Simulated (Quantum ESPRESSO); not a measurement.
Relaxation of cell and atoms of SnSe₂ (part 2 of 3)

The same run, continued: SnSe₂ (P-3m1, 3 atoms in the cell); Kohn-Sham DFT of a periodic cell, PBE with D3(BJ), PseudoDojo 0.4.1 SR PBE standard, no spin polarisation (Quantum ESPRESSO 7.5); cutoff 1170.09 eV, 8×8×5 k-mesh, fermi-dirac of 0.05 eV. The structure derives from an entry of the Crystallography Open Database.

Geometry of the input (Å; fractional positions):
```
3.8110  0.0000  0.0000
-1.9055  3.3004  0.0000
0.0000  0.0000  6.1360
Sn 0.0000  0.0000  0.0000
Se 0.6667  0.3333  0.7510
Se 0.3333  0.6667  0.2490
```

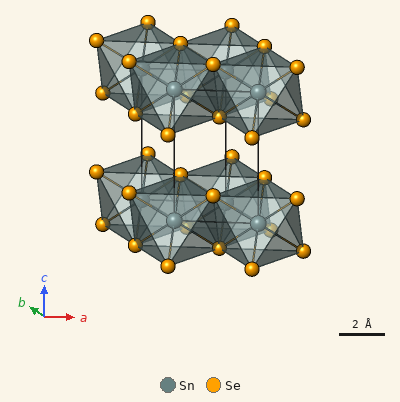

Figure 1. The structure as given in the input (polyhedral view of the cell of the calculation, seen slightly off an axis; polyhedra are completed across the faces of the cell).

### The program's output, continued
```
   -38.3020 -38.3019 -38.3014 -38.3014 -38.2484 -38.2482 -38.2482 -38.2480
   -38.2290 -38.2290 -12.7806 -12.6985 -12.6931 -12.6470 -12.6457  -3.6858
    -3.2804   1.2349   3.6902   6.0470   6.4627   7.8087   7.9169   9.3790
    12.8230  13.5901  14.4822  14.8319  18.1950  19.7307  20.3607  20.3657

          k = 0.1250 0.2165 0.0000 (  7015 PWs)   bands (ev):

   -38.3020 -38.3019 -38.3018 -38.3017 -38.2484 -38.2484 -38.2479 -38.2478
   -38.2293 -38.2291 -12.7399 -12.7101 -12.6778 -12.6727 -12.6631  -4.9723
    -3.3812   2.4842   5.5525   5.8471   7.6027   7.7409   8.5824  10.9756
    13.0993  13.1144  14.0684  15.6427  16.1619  18.2109  18.4899  18.8546

          k = 0.1250 0.2165 0.1242 (  7028 PWs)   bands (ev):

   -38.3020 -38.3019 -38.3018 -38.3017 -38.2484 -38.2483 -38.2480 -38.2479
   -38.2293 -38.2292 -12.7399 -12.7101 -12.6778 -12.6727 -12.6630  -4.9228
    -3.4761   2.6104   5.6163   5.9618   7.3435   7.7409   8.4082  10.9090
    12.9956  13.4221  14.2294  15.4664  16.5813  17.4146  18.6661  19.1435

          k = 0.1250 0.2165 0.2484 (  7019 PWs)   bands (ev):

   -38.3020 -38.3019 -38.3018 -38.3017 -38.2483 -38.2482 -38.2481 -38.2480
   -38.2293 -38.2292 -12.7400 -12.7101 -12.6778 -12.6727 -12.6630  -4.8287
    -3.6404   2.8181   5.7375   6.2307   7.0066   7.6239   8.0304  10.8702
    12.8782  14.0324  14.3838  15.2253  16.7178  17.6526  18.1665  19.1824

          k = 0.1250 0.3608 0.0000 (  7001 PWs)   bands (ev):

   -38.3019 -38.3019 -38.3016 -38.3015 -38.2485 -38.2484 -38.2480 -38.2478
   -38.2292 -38.2291 -12.7574 -12.7067 -12.6837 -12.6655 -12.6512  -4.4250
    -3.1714   2.0209   4.6723   5.3076   6.5249   7.5275   8.2764  10.5037
    13.4296  13.8516  14.7362  15.1262  16.3104  18.6506  19.5714  19.5934

          k = 0.1250 0.3608 0.1242 (  7004 PWs)   bands (ev):

   -38.3019 -38.3019 -38.3016 -38.3015 -38.2484 -38.2483 -38.2481 -38.2479
   -38.2292 -38.2291 -12.7574 -12.7067 -12.6837 -12.6654 -12.6512  -4.3807
    -3.2375   1.9818   4.8731   5.3311   6.6980   7.1404   8.3245  10.3423
    13.4871  13.8463  15.2403  15.4711  16.1004  18.1314  18.3743  20.2188

          k = 0.1250 0.3608 0.2484 (  7011 PWs)   bands (ev):

   -38.3019 -38.3019 -38.3016 -38.3015 -38.2483 -38.2483 -38.2481 -38.2480
   -38.2291 -38.2291 -12.7575 -12.7068 -12.6838 -12.6654 -12.6511  -4.2971
    -3.3596   2.0221   4.6988   5.6284   6.6444   7.3269   8.0730  10.3675
    13.5493  14.0052  14.7784  15.3772  16.6578  17.8086  18.2726  19.9882

          k = 0.1250 0.5052 0.0000 (  7013 PWs)   bands (ev):

   -38.3019 -38.3018 -38.3014 -38.3014 -38.2486 -38.2484 -38.2481 -38.2478
   -38.2291 -38.2290 -12.7707 -12.7063 -12.6879 -12.6541 -12.6461  -3.8228
    -3.1531   1.3988   4.2789   5.4356   5.7988   7.3826   7.7428  10.1058
    13.3539  13.7476  14.8103  15.7249  17.8173  18.8778  20.3068  20.9891

          k = 0.1250 0.5052 0.1242 (  7010 PWs)   bands (ev):

   -38.3019 -38.3018 -38.3014 -38.3014 -38.2485 -38.2483 -38.2481 -38.2479
   -38.2291 -38.2290 -12.7708 -12.7063 -12.6880 -12.6541 -12.6461  -3.7924
    -3.1789   1.3453   4.2226   5.2861   6.1588   7.2341   7.9770  10.0181
    13.3028  14.0162  14.8667  15.2857  17.7203  18.6911  19.2666  21.1013

          k = 0.1250 0.5052 0.2484 (  7011 PWs)   bands (ev):

   -38.3019 -38.3018 -38.3014 -38.3014 -38.2484 -38.2483 -38.2482 -38.2480
   -38.2290 -38.2290 -12.7709 -12.7063 -12.6880 -12.6541 -12.6460  -3.7336
    -3.2350   1.3223   3.9618   5.3331   6.2228   7.6481   8.1292   9.9777
    13.4743  13.8952  14.3676  14.9759  17.3446  19.0596  19.3411  20.1047

          k = 0.2500 0.4330 0.0000 (  7013 PWs)   bands (ev):

   -38.3018 -38.3018 -38.3015 -38.3015 -38.2486 -38.2483 -38.2481 -38.2478
   -38.2291 -38.2290 -12.7572 -12.7180 -12.6791 -12.6651 -12.6461  -3.8674
    -3.1000   1.4492   4.5251   5.0066   6.0887   6.7166   7.7845  10.2886
    14.4291  14.8571  15.0282  15.3984  16.0359  18.4153  20.3351  20.3496

          k = 0.2500 0.4330 0.1242 (  7001 PWs)   bands (ev):

   -38.3018 -38.3018 -38.3015 -38.3015 -38.2485 -38.2483 -38.2481 -38.2479
   -38.2291 -38.2290 -12.7572 -12.7180 -12.6791 -12.6651 -12.6461  -3.8344
    -3.1353   1.4550   4.3481   5.0454   5.9072   6.9525   8.0681  10.5326
    13.6323  14.6105  15.3471  15.5247  16.0259  18.3810  19.1240  20.4714

          k = 0.2500 0.4330 0.2484 (  7018 PWs)   bands (ev):

   -38.3018 -38.3018 -38.3015 -38.3015 -38.2484 -38.2482 -38.2482 -38.2480
   -38.2290 -38.2290 -12.7573 -12.7181 -12.6791 -12.6651 -12.6460  -3.7723
    -3.2015   1.4643   4.2161   4.8924   5.7043   7.6341   8.2433  10.8623
    13.1430  14.1475  14.8106  15.8566  16.5355  17.6911  18.1392  20.4522

          k = 0.2500 0.5774 0.0000 (  6996 PWs)   bands (ev):

   -38.3018 -38.3017 -38.3015 -38.3015 -38.2486 -38.2483 -38.2482 -38.2478
   -38.2290 -38.2290 -12.7540 -12.7258 -12.6767 -12.6609 -12.6485  -3.4708
    -3.2015   1.1428   4.6178   4.9609   5.5244   6.9509   7.2683  10.0708
    14.7330  14.9246  15.5140  15.7345  17.2079  17.8058  20.0122  20.1895

          k = 0.2500 0.5774 0.1242 (  7019 PWs)   bands (ev):

   -38.3018 -38.3017 -38.3015 -38.3015 -38.2486 -38.2483 -38.2482 -38.2479
   -38.2290 -38.2290 -12.7541 -12.7258 -12.6768 -12.6609 -12.6484  -3.4538
    -3.2096   1.1557   4.4333   4.7606   5.4451   7.2576   7.6777  10.3691
    14.0319  14.6998  15.3139  15.5116  17.4340  18.0497  19.4361  20.0577

          k = 0.2500 0.5774 0.2484 (  7011 PWs)   bands (ev):

   -38.3017 -38.3017 -38.3015 -38.3015 -38.2484 -38.2482 -38.2482 -38.2480
   -38.2290 -38.2290 -12.7542 -12.7259 -12.6768 -12.6609 -12.6484  -3.4227
    -3.2265   1.1770   4.1912   4.5507   5.2482   7.9275   8.1988  10.8453
    13.4118  13.6442  14.8659  16.0231  17.0363  18.3163  18.6037  19.8427

          k = 0.0000 0.1443-0.1242 (  7029 PWs)   bands (ev):

   -38.3020 -38.3020 -38.3019 -38.3019 -38.2484 -38.2483 -38.2479 -38.2479
   -38.2294 -38.2292 -12.7284 -12.7152 -12.6784 -12.6726 -12.6683  -5.2229
    -3.6578   2.7806   6.4153   7.2914   7.3048   8.2670   8.4819  10.9434
    12.1599  13.2333  13.3474  15.9437  17.0243  17.8146  17.9990  18.6295

          k = 0.0000 0.1443-0.2484 (  7037 PWs)   bands (ev):

   -38.3020 -38.3020 -38.3019 -38.3019 -38.2483 -38.2482 -38.2480 -38.2480
   -38.2293 -38.2293 -12.7285 -12.7152 -12.6783 -12.6726 -12.6683  -5.1255
    -3.8398   3.1938   6.3930   7.1609   7.3536   7.6935   8.3968  11.0376
    12.2857  13.3322  13.5154  15.7626  16.8009  17.4923  18.3332  19.1893

          k = 0.0000 0.2887-0.1242 (  7029 PWs)   bands (ev):

   -38.3020 -38.3019 -38.3017 -38.3017 -38.2484 -38.2484 -38.2480 -38.2479
   -38.2293 -38.2291 -12.7490 -12.7044 -12.6828 -12.6642 -12.6635  -4.7808
    -3.4049   2.5454   4.8448   6.2541   6.6099   8.3579   8.4070  10.7047
    12.5386  13.9329  13.9465  14.9983  17.2071  18.1208  18.7089  19.6522

          k = 0.0000 0.2887-0.2484 (  7026 PWs)   bands (ev):

   -38.3020 -38.3020 -38.3017 -38.3017 -38.2483 -38.2482 -38.2481 -38.2480
   -38.2292 -38.2292 -12.7490 -12.7044 -12.6828 -12.6641 -12.6635  -4.6886
    -3.5583   2.6433   5.0186   6.5563   6.7018   7.6261   8.2273  10.4721
    12.9084  14.1422  14.1446  15.2133  17.1331  18.0549  18.5805  19.7669

          k = 0.0000 0.4330-0.1242 (  7010 PWs)   bands (ev):

   -38.3020 -38.3019 -38.3015 -38.3015 -38.2484 -38.2484 -38.2481 -38.2479
   -38.2291 -38.2290 -12.7711 -12.6992 -12.6902 -12.6529 -12.6512  -4.1591
    -3.2094   1.7975   4.0717   5.7983   6.1204   8.1497   8.2290   9.8700
    12.5820  13.9804  14.2422  14.7613  18.3890  19.5733  20.0634  20.2082

          k = 0.0000 0.4330-0.2484 (  7002 PWs)   bands (ev):

   -38.3020 -38.3019 -38.3015 -38.3014 -38.2483 -38.2482 -38.2482 -38.2480
   -38.2291 -38.2291 -12.7712 -12.6992 -12.6902 -12.6529 -12.6511  -4.0826
    -3.3038   1.7307   4.0076   6.2172   6.3392   7.8526   8.0140   9.8023
    12.7658  13.6718  14.6700  14.7940  18.7015  19.0713  19.6621  19.9731

          k =-0.1250 0.3608-0.1242 (  7004 PWs)   bands (ev):

   -38.3019 -38.3019 -38.3016 -38.3016 -38.2484 -38.2483 -38.2481 -38.2479
   -38.2292 -38.2291 -12.7574 -12.7067 -12.6837 -12.6654 -12.6512  -4.3809
    -3.2410   2.0872   4.4407   5.6419   6.2957   7.6228   8.3430  10.6761
    13.0706  14.0421  14.2255  15.1683  16.7368  18.4391  19.4153  20.5501

          k =-0.1250 0.3608-0.2484 (  7011 PWs)   bands (ev):

   -38.3019 -38.3019 -38.3016 -38.3016 -38.2483 -38.2482 -38.2482 -38.2480
   -38.2291 -38.2291 -12.7575 -12.7068 -12.6838 -12.6654 -12.6511  -4.2972
    -3.3617   2.0869   4.4758   5.8198   6.3526   7.6423   8.0505  10.6475
    13.0675  14.1213  14.4594  15.0972  17.3757  17.7623  18.6718  19.6351

          k =-0.1250 0.5052-0.1242 (  7010 PWs)   bands (ev):

   -38.3019 -38.3018 -38.3014 -38.3014 -38.2485 -38.2483 -38.2481 -38.2479
   -38.2291 -38.2290 -12.7708 -12.7063 -12.6879 -12.6541 -12.6461  -3.7908
    -3.1848   1.4075   4.0293   5.4989   5.8593   7.5545   7.9340  10.1568
    13.2437  13.9627  14.4544  15.0733  18.0954  19.4401  19.6629  20.4507

          k =-0.1250 0.5052-0.2484 (  7011 PWs)   bands (ev):

   -38.3019 -38.3018 -38.3014 -38.3014 -38.2484 -38.2482 -38.2482 -38.2480
   -38.2290 -38.2290 -12.7709 -12.7063 -12.6880 -12.6541 -12.6460  -3.7321
    -3.2391   1.3607   3.8614   5.4170   6.1031   7.7237   8.1687  10.1524
    13.1074  13.8867  14.3946  14.8515  17.8405  18.8714  19.4579  20.1084

     the Fermi energy is     9.0006 ev

!    total energy              =    -642.69968787 Ry
     estimated scf accuracy    <          7.1E-11 Ry
     smearing contrib. (-TS)   =      -0.00000175 Ry
     internal energy E=F+TS    =    -642.69968611 Ry

     The total energy is F=E-TS. E is the sum of the following terms:
     one-electron contribution =    -352.72328745 Ry
     hartree contribution      =     192.22971783 Ry
     xc contribution           =    -141.08254819 Ry
     ewald contribution        =    -341.04801423 Ry
     DFT-D3 Dispersion         =      -0.07555407 Ry

     convergence has been achieved in   9 iterations

     Forces acting on atoms (cartesian axes, Ry/au):

     atom    1 type  1   force =    -0.00000000    0.00000000    0.00000000
     atom    2 type  2   force =     0.00000000    0.00000000   -0.03227145
     atom    3 type  2   force =     0.00000000    0.00000000    0.03227145

     Total force =     0.045639     Total SCF correction =     0.000008

     Computing stress (Cartesian axis) and pressure

          total   stress  (Ry/bohr**3)                   (kbar)     P=       36.49
   0.00021628  -0.00000000   0.00000000           31.82       -0.00        0.00
   0.00000000   0.00021628   0.00000000            0.00       31.82        0.00
  -0.00000000  -0.00000000   0.00031169           -0.00       -0.00       45.85

     BFGS Geometry Optimization
     Energy error            =      4.4E-03 Ry
     Gradient error          =      3.2E-02 Ry/Bohr
     Cell gradient error     =      4.6E+01 kbar

     number of scf cycles    =   1
     number of bfgs steps    =   0

     enthalpy           new  =    -642.6996878665 Ry

     new trust radius        =       0.0355667201 bohr
     new conv_thr            =       0.0000000006 Ry

     new unit-cell volume =    530.57325 a.u.^3 (    78.62284 Ang^3 )
     density =      5.84298 g/cm^3

CELL_PARAMETERS (angstrom)
   3.831606071  -0.000000000  -0.000000000
  -1.915803036   3.318268195   0.000000000
   0.000000000   0.000000000   6.183813874

ATOMIC_POSITIONS (crystal)
Sn              -0.0000000000        0.0000000000        0.0000000000
Se               0.6666666667        0.3333333333        0.7482168648
Se               0.3333333333        0.6666666667        0.2517831352

     NEW-OLD atomic charge density approx. for the potential
     New effective cutoffs (rho, wfc):  339.95   85.07

     Self-consistent Calculation

     iteration #  1     ecut=    86.00 Ry     beta= 0.50
     Davidson diagonalization with overlap
     ethr =  1.00E-06,  avg # of iterations =  7.6

     total energy              =    -642.70307436 Ry
     estimated scf accuracy    <       0.00006138 Ry

[... 93 further cycles ...]
     iteration #  2     ecut=    86.00 Ry     beta= 0.50
     Davidson diagonalization with overlap
     ethr =  1.57E-04,  avg # of iterations =  2.0

     total energy              =    -642.70035369 Ry
     estimated scf accuracy    <       0.01902643 Ry

     iteration #  3     ecut=    86.00 Ry     beta= 0.50
     Davidson diagonalization with overlap
     ethr =  4.14E-05,  avg # of iterations =  2.0

     total energy              =    -642.70445432 Ry
     estimated scf accuracy    <       0.00308757 Ry

     iteration #  4     ecut=    86.00 Ry     beta= 0.50
     Davidson diagonalization with overlap
     ethr =  6.71E-06,  avg # of iterations =  1.6

     total energy              =    -642.70486378 Ry
     estimated scf accuracy    <       0.00024337 Ry

     iteration #  5     ecut=    86.00 Ry     beta= 0.50
     Davidson diagonalization with overlap
     ethr =  5.29E-07,  avg # of iterations =  2.1

     total energy              =    -642.70488551 Ry
     estimated scf accuracy    <       0.00000850 Ry

     iteration #  6     ecut=    86.00 Ry     beta= 0.50
     Davidson diagonalization with overlap
     ethr =  1.85E-08,  avg # of iterations =  2.2

     total energy              =    -642.70488721 Ry
     estimated scf accuracy    <       0.00000079 Ry

     iteration #  7     ecut=    86.00 Ry     beta= 0.50
     Davidson diagonalization with overlap
     ethr =  1.71E-09,  avg # of iterations =  2.2

     total energy              =    -642.70488740 Ry
     estimated scf accuracy    <       0.00000004 Ry

     iteration #  8     ecut=    86.00 Ry     beta= 0.50
     Davidson diagonalization with overlap
     ethr =  8.14E-11,  avg # of iterations =  3.3

     total energy              =    -642.70488742 Ry
     estimated scf accuracy    <          5.8E-09 Ry

     iteration #  9     ecut=    86.00 Ry     beta= 0.50
     Davidson diagonalization with overlap
     ethr =  1.25E-11,  avg # of iterations =  2.0

     total energy              =    -642.70488742 Ry
     estimated scf accuracy    <          1.1E-10 Ry

     iteration # 10     ecut=    86.00 Ry     beta= 0.50
     Davidson diagonalization with overlap
     ethr =  2.43E-13,  avg # of iterations =  4.0

     total energy              =    -642.70488742 Ry
     estimated scf accuracy    <          1.7E-11 Ry

     iteration # 11     ecut=    86.00 Ry     beta= 0.50
     Davidson diagonalization with overlap
     ethr =  1.00E-13,  avg # of iterations =  2.0

     End of self-consistent calculation

          k = 0.0000 0.0000 0.0000 (  6993 PWs)   bands (ev):

   -38.3179 -38.3179 -38.3179 -38.3179 -38.2846 -38.2846 -38.2839 -38.2839
   -38.2733 -38.2731 -12.6741 -12.6741 -12.6444 -12.6325 -12.6325  -5.1607
    -3.4852   2.2898   8.0221   8.0221   8.1828   8.1828   8.6309   9.3936
    11.6530  13.2006  13.2006  16.8198  17.6144  17.6144  18.0902  18.4584

          k = 0.0000 0.0000 0.1265 (  7048 PWs)   bands (ev):

   -38.3179 -38.3179 -38.3179 -38.3179 -38.2845 -38.2845 -38.2839 -38.2839
   -38.2733 -38.2731 -12.6741 -12.6741 -12.6443 -12.6325 -12.6325  -5.0821
    -3.6446   2.6048   7.6191   7.9395   7.9395   8.2964   8.2964  10.2109
    11.6406  13.0640  13.0640  16.7110  17.2783  17.2783  17.6266  19.2595

          k = 0.0000 0.0000 0.2529 (  7102 PWs)   bands (ev):

   -38.3179 -38.3179 -38.3179 -38.3179 -38.2844 -38.2844 -38.2841 -38.2841
   -38.2732 -38.2732 -12.6741 -12.6741 -12.6442 -12.6325 -12.6325  -4.9129
    -3.9348   3.2287   6.5318   7.8697   7.8697   8.4183   8.4183  10.9381
    11.5448  12.8575  12.8575  16.2084  16.9143  16.9143  18.0081  19.2000

          k = 0.0000 0.1429-0.0000 (  7025 PWs)   bands (ev):

   -38.3179 -38.3179 -38.3179 -38.3178 -38.2846 -38.2846 -38.2839 -38.2839
   -38.2732 -38.2731 -12.6794 -12.6687 -12.6408 -12.6361 -12.6324  -5.0145
    -3.3978   2.3402   6.5620   7.4272   7.4370   8.4818   8.7177  10.4599
    12.2579  12.8972  13.4154  16.2086  16.8726  17.7231  18.0370  18.4130

          k = 0.0000 0.1429 0.1265 (  7033 PWs)   bands (ev):

   -38.3179 -38.3179 -38.3179 -38.3178 -38.2845 -38.2845 -38.2840 -38.2839
   -38.2732 -38.2731 -12.6794 -12.6687 -12.6407 -12.6361 -12.6324  -4.9371
    -3.5490   2.5897   6.6098   7.5095   7.5585   8.0538   8.2933  10.5212
    12.4394  13.0524  13.5468  16.2427  16.6255  17.2948  18.3016  18.7757

          k = 0.0000 0.1429 0.2529 (  7043 PWs)   bands (ev):

   -38.3179 -38.3179 -38.3179 -38.3178 -38.2844 -38.2844 -38.2841 -38.2841
   -38.2732 -38.2731 -12.6795 -12.6687 -12.6407 -12.6362 -12.6324  -4.7706
    -3.8273   3.0768   6.5571   7.0777   7.6142   7.7681   8.2459  10.6574
    12.4264  13.3781  13.4557  15.9193  16.4267  17.1857  18.3746  19.2969

          k = 0.0000 0.2858-0.0000 (  7037 PWs)   bands (ev):
```

Timing: the PBE+D3(BJ) cell relaxation behind this (3 atoms in its input) took 25 min (wall time) on one thread of Arm Neoverse V2. Launch command: `OMP_NUM_THREADS=1 pw.x -in pw.in > pw.out`. The host was shared with other jobs.
